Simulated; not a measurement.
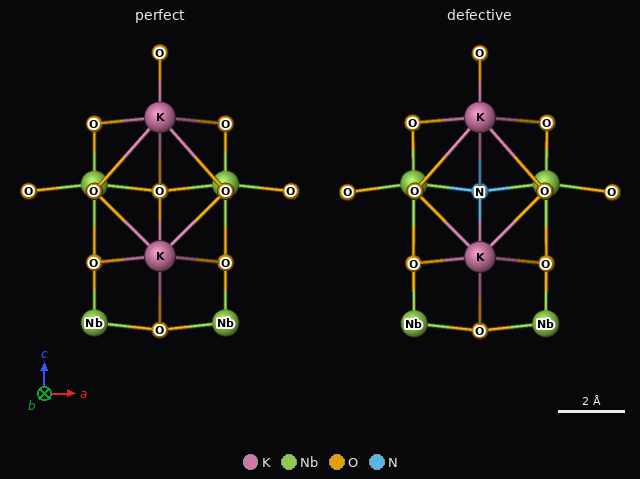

Left: perfect KNbO₃. Right: the same region with one point defect, after relaxing the atoms in a supercell of 40 sites. Style: ball-and-stick. Shown: the atoms within 4.6 Å of one point, in a slice 4.2 Å thick across the line of sight, along the b axis.

The calculation used an electronic-structure code, DFT PBE, scalar-relativistic, plane waves, PAW. Set-up: plane-wave cutoff 420 eV; k-point mesh 2 × 2 × 2; occupations gaussian; smearing width 0.01 eV; collinear spin. The cell is small and the k-mesh coarse, so the numbers are rough. The axes drawn are those of the host's conventional cell.

Q: What kind of defect was made?

A: An oxygen atom is replaced by nitrogen.

The charge state of the cell is 0.

Q: What does the relaxation do around it?

A: In the host the O atom has 2 Nb at 2.01 Å; the N atom ends with 2 Nb at 2.03 Å. Of the host's atoms, an oxygen atom moves furthest from its site, by 0.06 Å. The cell's net moment is 1.00 μB. Relaxing the atoms from the host's sites lowers the energy by 0.11 eV. At a tolerance of 0.02 Å the relaxed supercell has space group Fmm2.

Wall time of the runs with 40 atoms in the input, where recorded: PBE single point, 4.4 s on 4 threads of Intel Xeon 6975P-C (Granite Rapids); PBE relaxation, 2.7 min on 4 threads of Intel Xeon Platinum 8488C (Sapphire Rapids). This isn't a like-for-like benchmark. The machines were shared, and the program was a development build.
